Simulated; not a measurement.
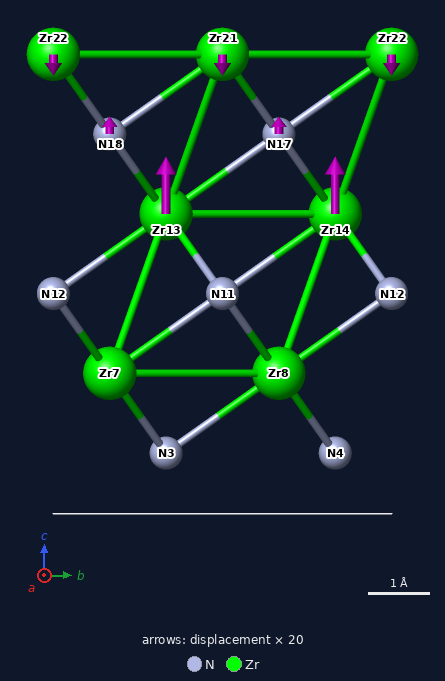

This is a constrained relaxation of a slab of composition ZrN (cut from the Fm-3m phase). The starting structure is drawn; purple arrows show the displacements, 20 times their true length.

The picture is a ball-and-stick view of the cell of the calculation, outlined in the plane, without the vacuum, seen along the a axis.

Case: clean slab, lower planes held. The slab is the (1 1 1) face of ZrN. 12 atoms are held fixed.

Method: DFT PBE+D3(BJ), scalar-relativistic, plane waves, PAW.

The input:
```yaml
crystal:
  lattice:
    - [6.4475937654, 0.0, 0.0]
    - [-3.2237968827, 5.5837799941, 0.0]
    - [0.0, 0.0, 22.5805478308]
  atoms:
    - { symbol: "N", position: [0.1666666667, 0.3333333333, 0.3542872414] }
    - { symbol: "N", position: [0.1666666667, 0.8333333333, 0.3542872414] }
    - { symbol: "N", position: [0.6666666667, 0.3333333333, 0.3542872414] }
    - { symbol: "N", position: [0.6666666667, 0.8333333333, 0.3542872414] }
    - { symbol: Zr, position: [0.3333333333, 0.1666666667, 0.4125723448] }
    - { symbol: Zr, position: [0.3333333333, 0.6666666667, 0.4125723448] }
    - { symbol: Zr, position: [0.8333333333, 0.1666666667, 0.4125723448] }
    - { symbol: Zr, position: [0.8333333333, 0.6666666667, 0.4125723448] }
    - { symbol: "N", position: [0.5, 0.5, 0.4708574483] }
    - { symbol: "N", position: [0.5, 0.0, 0.4708574483] }
    - { symbol: "N", position: [0.0, 0.5, 0.4708574483] }
    - { symbol: "N", position: [0.0, 0.0, 0.4708574483] }
    - { symbol: Zr, position: [0.6666666667, 0.3333333333, 0.5291425517] }
    - { symbol: Zr, position: [0.6666666667, 0.8333333333, 0.5291425517] }
    - { symbol: Zr, position: [0.1666666667, 0.3333333333, 0.5291425517] }
    - { symbol: Zr, position: [0.1666666667, 0.8333333333, 0.5291425517] }
    - { symbol: "N", position: [0.8333333333, 0.6666666667, 0.5874276552] }
    - { symbol: "N", position: [0.8333333333, 0.1666666667, 0.5874276552] }
    - { symbol: "N", position: [0.3333333333, 0.6666666667, 0.5874276552] }
    - { symbol: "N", position: [0.3333333333, 0.1666666667, 0.5874276552] }
    - { symbol: Zr, position: [0.0, 0.5, 0.6457127586] }
    - { symbol: Zr, position: [0.0, 0.0, 0.6457127586] }
    - { symbol: Zr, position: [0.5, 0.5, 0.6457127586] }
    - { symbol: Zr, position: [0.5, 0.0, 0.6457127586] }
basis:
  ecutwfc: 420
kpoints:
  mp_grid: { grid: [4, 4, 1] }
hamiltonian:
  xc: pbe
  dispersion: d3bj
scf:
  occupations: { method: gaussian, width: 0.1 }
output:
  forces: true
  eigenvalues: true
  write_density: true
  write_potential: true
  elf: true
  volumetric_format: npy
relax:
  adjacent_minimum: "off"
  f_tol: 0.03
  max_steps: 70
  constraints: [{ sites: [0, 1, 2, 3, 4, 5, 6, 7, 8, 9, 10, 11] }]
efield:
  axis: 3
  dipole_correction: true
  ramp_width: 0.04
```

Launched with:
```bash
dft run input.yaml --threads 4 --pin off --max-ram 10240MiB --backend cpu --events-out ev --progress --plain --runs-dir out
```

Which element moves most?

Zirconium: up to 0.047 Å, against 0.014 Å for nitrogen.

What happened in the run?

Over 2 accepted moves (3 points after the start) the energy falls by 0.115 eV per cell of the calculation. Largest force component left free by the constraints: 1 eV/Å at the start, 0.016 eV/Å at the end. 1 step only repeated the SCF at the same geometry. The largest moves, 0.047 Å, are those of Zr13, Zr14, Zr15 and Zr16. Zr14 goes along the normal (+c). Largest moves by element: Zr 0.047 Å, N 0.014 Å. The cell doesn't change. Among the contacts that change: Zr13–Zr21 3.224 → 3.171 Å, Zr5–Zr13 3.224 → 3.263 Å, N10–Zr13 2.280 → 2.307 Å, N17–Zr21 2.280 → 2.261 Å.

Timing: a run of the PBE+D3(BJ) relaxation behind this (24 atoms in its input) took 73 s on 4 threads of Arm Neoverse V1, with a peak memory of 1.8 GiB. The host was shared, so the time is rough. The program was a development build.
